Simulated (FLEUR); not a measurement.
**Energy of ZnNi along an even scaling of the cell**

System: ZnNi (2 atoms in the cell).
Method: Kohn-Sham DFT of a periodic cell, PBE, all-electron, spin-polarised (FLEUR MaX-R8.1 (later development tree)).

The 7 runs differ only in the geometry, by an even scaling of the cell at fixed fractional positions. The structure derives from an entry of the Crystallography Open Database.

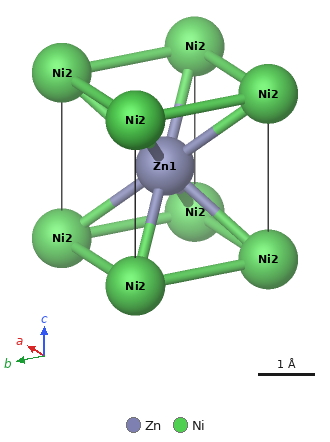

Figure 1. The structure of run 4 (ball-and-stick view of the cell of the calculation, seen at an oblique angle; atoms are numbered from 1 in the order of the input).

## Input of run 4
```
<?xml version="1.0" encoding="UTF-8" standalone="no"?>
<fleurInput fleurInputVersion="0.39">
   <comment>
      ZnNi                                                                                                
   </comment>
   <calculationSetup>
      <cutoffs Kmax="4.02" Gmax="12.5" GmaxXC="12.5" numbands="0"/>
      <scfLoop itmax="60" minDistance="0.00001" maxIterBroyd="15" imix="Anderson" alpha="0.05" precondParam="0.0" spinf="2.0" sdNocoIR="T"/>
      <coreElectrons ctail="T" frcor="F" kcrel="0" coretail_lmax="0"/>
      <xcFunctional name="pbe" relativisticCorrections="F"/>
      <magnetism jspins="2"/>
      <soc l_soc="F" theta="0.0" phi="0.0" spav="F"/>
      <expertModes spex="0" secvar="F"/>
      <geometryOptimization l_f="T" forcealpha="1.0" forcemix="BFGS" epsdisp="0.0005" epsforce="0.0002"/>
      <ldaU l_linMix="F" mixParam="0.05" spinf="1.0"/>
   </calculationSetup>
   <cell>
      <bzIntegration valenceElectrons="38.0" mode="hist" fermiSmearingEnergy="0.00183747">
         <kPointListSelection listName="default-1"/>
         <!-- k-points included here -->
         <xi:include xmlns:xi="http://www.w3.org/2001/XInclude" href="kpts.xml"> </xi:include>
      </bzIntegration>
      <!-- symmetry operations included here -->
      <xi:include xmlns:xi="http://www.w3.org/2001/XInclude" href="sym.xml"> </xi:include>
      <bulkLattice scale="1.0">
         <bravaisMatrix>
            <row-1>    5.2046476226038614     0.0000000000000000     0.0000000000000000</row-1>
            <row-2>    0.0000000000000000     5.2046476226038614     0.0000000000000000</row-2>
            <row-3>    0.0000000000000000     0.0000000000000000     6.0735797644643998</row-3>
         </bravaisMatrix>
      </bulkLattice>
   </cell>
   <atomSpecies>
      <species name="Zinc (Zn)" element="Zn" atomicNumber="30">
         <mtSphere radius="2.14" gridPoints="731" logIncrement="0.017"/>
         <atomicCutoffs lmax="9" lnonsphr="7"/>
         <electronConfig flipSpins="F">
            <coreConfig>(1s1/2) (2s1/2) (2p1/2) (2p3/2)</coreConfig>
            <valenceConfig>(3s1/2) (3p1/2) (3p3/2) (4s1/2) (3d3/2) (3d5/2)</valenceConfig>
         </electronConfig>
         <energyParameters s="4" p="4" d="3" f="4"/>
         <lo type="SCLO" l="0" n="3" eDeriv="0"/>
         <lo type="SCLO" l="1" n="3" eDeriv="0"/>
         <lo type="SCLO" l="1" n="3" eDeriv="1"/>
         <lo type="HELO" l="2" n="4" eDeriv="0"/>
         <lo type="HELO" l="2" n="4" eDeriv="1"/>
         <lo type="SCLO" l="3" n="4" eDeriv="2"/>
      </species>
      <species name="Nickel (Ni1.000" element="Ni" atomicNumber="28">
         <mtSphere radius="2.14" gridPoints="731" logIncrement="0.017"/>
         <atomicCutoffs lmax="9" lnonsphr="7"/>
         <electronConfig flipSpins="F">
            <coreConfig>(1s1/2) (2s1/2) (2p1/2) (2p3/2)</coreConfig>
            <valenceConfig>(3s1/2) (3p1/2) (3p3/2) (4s1/2) (3d3/2) (3d5/2)</valenceConfig>
            <stateOccupation state="(3d3/2)" spinUp="1.6" spinDown="1.6"/>
            <stateOccupation state="(3d5/2)" spinUp="2.9" spinDown="1.9"/>
         </electronConfig>
         <energyParameters s="4" p="4" d="3" f="4"/>
         <lo type="SCLO" l="0" n="3" eDeriv="0"/>
         <lo type="SCLO" l="1" n="3" eDeriv="0"/>
         <lo type="SCLO" l="1" n="3" eDeriv="1"/>
         <lo type="SCLO" l="2" n="3" eDeriv="2"/>
         <lo type="SCLO" l="3" n="4" eDeriv="2"/>
      </species>
   </atomSpecies>
   <atomGroups>
      <atomGroup species="Zinc (Zn)">
         <relPos label="                   1">1.000/2.000 1.000/2.000 1.000/2.000</relPos>
         <force calculate="T" relaxXYZ="TTT"/>
      </atomGroup>
      <atomGroup species="Nickel (Ni1.000">
         <relPos label="                   2">.0000000000 .0000000000 .0000000000</relPos>
         <force calculate="T" relaxXYZ="TTT"/>
      </atomGroup>
   </atomGroups>
   <output dos="F" band="F" slice="F">
      <checks vchk="F" cdinf="F"/>
      <bandDOS minEnergy="-.5*Htr" maxEnergy="0.5*Htr" sigma="0.015" storeEVData="T"/>
      <vacuumDOS vacdos="F" integ="F" star="F" nstars="0" locx1="0.0" locy1="0.0" locx2="0.0" locy2="0.0" nstm="0" tworkf="0.0"/>
      <unfoldingBand unfoldBand="F" supercellX="1" supercellY="1" supercellZ="1"/>
      <plotting iplot="0" polar="F">
         <plot TwoD="T" vec1="  1.0  0.0  0.0" vec2="  0.0  1.0  0.0" vec3="  0.0  0.0  1.0" zero="  0.0  0.0  0.0" file="plot"/>
      </plotting>
      <chargeDensitySlicing numkpt="0" minEigenval="0.0" maxEigenval="0.0" nnne="0" pallst="F"/>
      <specialOutput eonly="F"/>
      <moessbauerParams electricFieldGradient="T" isomerShift="T" coreHyperfine="T" valenceHyperfine="T"/>
      <magneticCircularDichroism mcd="F" energyLo="-10.0" energyUp="0.0"/>
   </output>
  <!-- We include the file relax.xml here to enable relaxations (see documentation) -->
  <xi:include xmlns:xi="http://www.w3.org/2001/XInclude" href="relax.xml"> <xi:fallback/> </xi:include>
</fleurInput>
```

Command:
```bash
inpgen -f crystal.txt -profile fastHighL; fleur_MPI
```

Lattice vectors (Å) and fractional positions of run 4:
```
   2.754181    0.000000    0.000000
   0.000000    2.754181    0.000000
   0.000000    0.000000    3.214000
Zn  0.500000  0.500000  0.500000
Ni  0.000000  0.000000  0.000000
```

Run 2 has the same physical settings and fractional positions; its lattice vectors (Å) are:
```
   2.716958    0.000000    0.000000
   0.000000    2.716958    0.000000
   0.000000    0.000000    3.170562
```

## Results, with one run withheld

```csv
run,volume per atom (Å³),"free energy per atom, from the lowest run given (meV)"
1,11.459,14.09
2,11.702,?
3,11.946,0.00
4,12.190,0.07
5,12.434,5.02
6,12.678,13.37
7,12.921,25.37
```

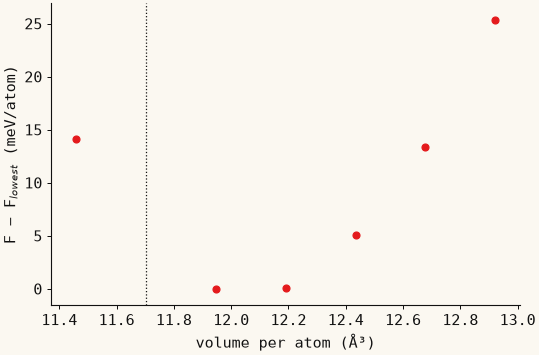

Figure 2. Free energy per atom of the runs given; the dotted line marks run 2.

What should run 2 give?

A cubic polynomial in V^(−2/3) (the Birch–Murnaghan form), fitted to the 6 runs given, misses them by at most 0.18 meV per atom. With x = V^(−2/3) − 0.18813 Å⁻², it reads F = 1.078 − 1477.8 x + 3.4562e+05 x² + 1.6073e+05 x³ (meV per atom). At run 2 it gives 4.37 meV per atom, and the run itself gives 4.01. The fit has its minimum at 12.049 Å³ per atom, where V d²F/dV² gives 148 GPa. Cell shape and fractional positions are held, so this is the stiffness under even scaling; the relaxed bulk modulus wasn't computed.

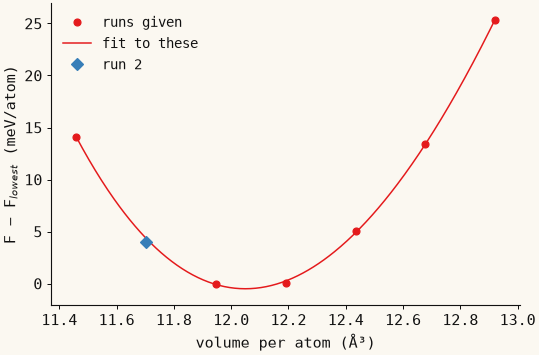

Figure 3. The fit and the withheld run.

## Output (run 2)
```
Welcome to FLEUR        (www.flapw.de)
      MaX-Release 8.1          (www.max-centre.eu)

 ========== k-point set info ==========
 Selected k-point list: default-1
 k-point list type: mesh
 10 x 10 x 8
 Number of k points: 105

 ------------Calculation Setup---------------------------
 Number of MPI-tasks      :            1
 Number of PE/node        :            1
 Number of OMP-threads    :            1
 Most efficient MPI parallelization for:
           1           3           5           7          15          21          35         105
 Additional eigenvalue parallelization possible
 Number of basis functions:          270
 Approximate size of matrices (H+S) per k-point:         0.001 GB
 --------------------------------------------------------

 Iteration:     1   Distance:      34.07521777 me/bohr^3

 Iteration:     2   Distance:      21.07923753 me/bohr^3

 Iteration:     3   Distance:      16.77190618 me/bohr^3

 Iteration:     4   Distance:      15.97303713 me/bohr^3

 Iteration:     5   Distance:       8.39613634 me/bohr^3

 Iteration:     6   Distance:       6.16918336 me/bohr^3

 Iteration:     7   Distance:       4.56914172 me/bohr^3

 Iteration:     8   Distance:       2.24330923 me/bohr^3

 Iteration:     9   Distance:       1.60857858 me/bohr^3

 Iteration:    10   Distance:       1.64638268 me/bohr^3

 Iteration:    11   Distance:       0.21396615 me/bohr^3

 Iteration:    12   Distance:       0.23850344 me/bohr^3

 Iteration:    13   Distance:       0.03611230 me/bohr^3

 Iteration:    14   Distance:       0.06284324 me/bohr^3

 Iteration:    15   Distance:       0.00570378 me/bohr^3

 Iteration:    16   Distance:       0.00551968 me/bohr^3

 Iteration:    17   Distance:       0.00377240 me/bohr^3

 Iteration:    18   Distance:       0.00196188 me/bohr^3

 Iteration:    19   Distance:       0.00155806 me/bohr^3

 Iteration:    20   Distance:       0.00048901 me/bohr^3

 Iteration:    21   Distance:       0.00026191 me/bohr^3

 Iteration:    22   Distance:       0.00021595 me/bohr^3

 Iteration:    23   Distance:       0.00003573 me/bohr^3

 Iteration:    24   Distance:       0.00000542 me/bohr^3

 ********************************************************************
 Run finished successfully
 Stop message:
   all done
 ********************************************************************
```

Wall times with 2 atoms in the input: PBE equation of state (6 runs), 1.7 to 1.9 min each; PBE single point, 5.5 min. They ran on one thread of Arm Neoverse V1. Each time covers all that its run computed. The hosts were shared with other jobs.
